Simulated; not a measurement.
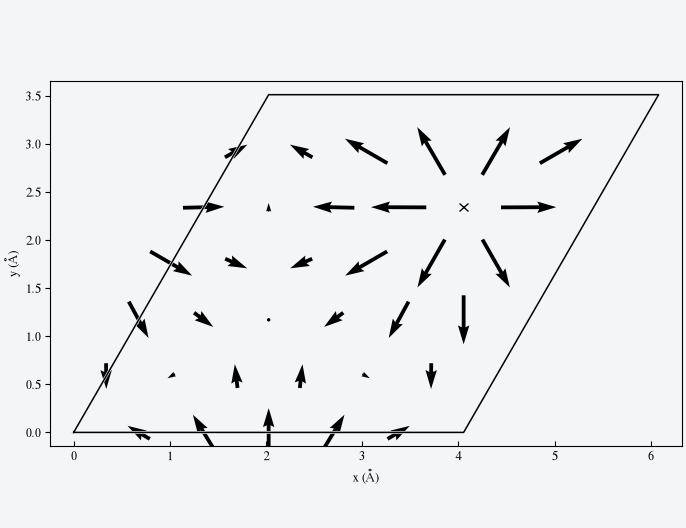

TiSb (P6_3/mmc, No. 194; 8 atoms in the cell). Gamma surface: rigid slide across a plane, one fault a cell; the plane is (0 0 1) of the conventional cell, and the faces at the cut hold Ti and Sb. Places are given modulo a cell vector. The map is drawn in real space over the plane of the slide. Nothing is relaxed (rigid halves, spacing across the cut fixed). Grid: 6 × 6 points; 9 points were computed and 26 follow by symmetry. At 1 point there is no value (left out of the scan, as a rule where atoms come close). Method: DFT PBE, scalar-relativistic, plane waves, PAW. Settings: cutoff 520 eV, k-mesh 11×11×3 in the order of the run's cell vectors, gaussian smearing 0.15 eV, no spin polarisation.

In the figure: crosses at grid points without a value, arrows along the force (downhill), their lengths compressed, the outline of one cell of the plane.

The arrows alone are given. Where are the wells?

Answer. The arrows converge at (0/6, 0/6) of the cell vectors; (2/6, 2/6) of the cell vectors (44 meV/Å² up) (read from the interpolated surface).

The energy map of the same scan:

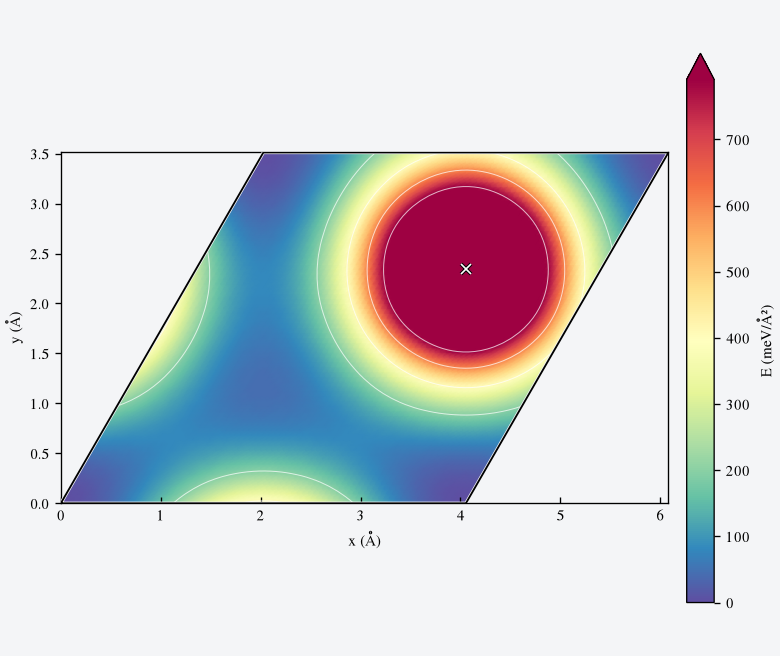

Energies are in meV/Å², from the lowest grid point; between grid points the surface is interpolated.

The run behind this (8 atoms in its input) took 16 min of wall time on 4 threads of Arm Neoverse N1. Command: `dft run input.yaml --threads 4 --pin off --max-ram 8192MiB --backend cpu --events-out ev --progress --plain --runs-dir out`. The host was shared, and the program was a development build.
